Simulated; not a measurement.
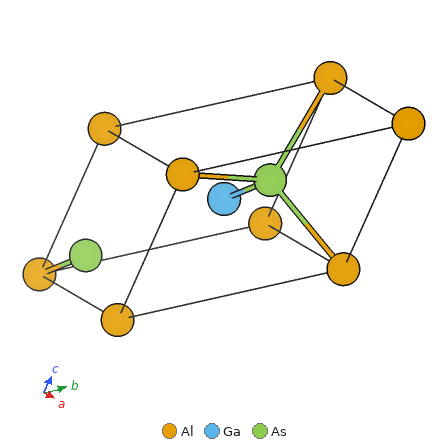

System: AlGaAs₂, space group R3m (No. 160). The picture shows the cell.

Structure:
```xyz
4
Lattice="2.0043 1.1572 6.5443 -2.0043 1.1572 6.5443 0.0000 -2.3143 6.5443" Properties=species:S:1:pos:R:3 pbc="T T T"
Al    0.0000    0.0000   19.6284
Ga    0.0000    0.0000    9.8191
As    0.0000    0.0000    2.4541
As    0.0000    0.0000   12.2724
```

Computed with an electronic-structure code: one atom of a crystal moved along a line, all else fixed, by plane-wave density functional theory with PAW datasets, free energies less that of the undisturbed cell; scalar-relativistic. Level: PBEsol, no spin polarisation.

| setting | value |
| --- | --- |
| wave cutoff | 420 eV |
| k mesh | 12×12×12 |
| occupations | Gaussian |
| smearing width | 0.05 eV |
| k shift | (0, 0, 0) (mesh steps) |
| start | relaxed |
| moved atom | 2 |
| direction | (0, 0, 1) (Cartesian unit vector) |

Describe the result: the energy change and force along the direction (sum over moved atoms) against displacement. The displacement takes the values −0.2000, −0.1333, −0.0667, 0.0000, 0.0333, 0.0667, 0.1000, 0.1333, 0.1667, 0.2000 Å.

The energy rises on both sides of the starting structure, which is therefore the lowest of these points. The energy change is 0.1729 eV/cell at displacement −0.2000 Å and 0.2570 eV/cell at 0.2000 Å; the lowest computed point is at displacement 0.0000 Å (0.0000 eV/cell), in a single well. The force along the direction (sum over moved atoms) falls from 1.55 eV/Å at displacement −0.2000 Å to −2.84 eV/Å at 0.2000 Å, and changes sign near 0.000 Å. The harmonic force constant k (E = k x²/2 near the start) is 10.5 eV/Å².

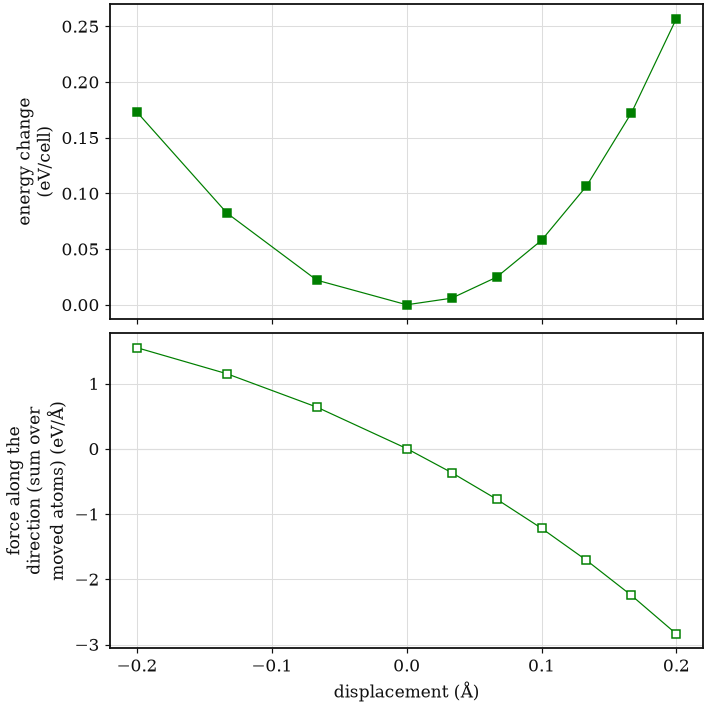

Cost: 10 of the runs behind this (PBEsol single point; inputs of 4 atoms) needed 13 to 20 s of wall time each (median 14 s), on one thread of AMD EPYC 9R45 (Zen 5). Launch command: `dft run input.yaml --threads 1 --pin off --max-ram 2560MiB --backend cpu --events-out ev --progress --plain --runs-dir out`. The hosts were shared with other jobs. The program was a development build.
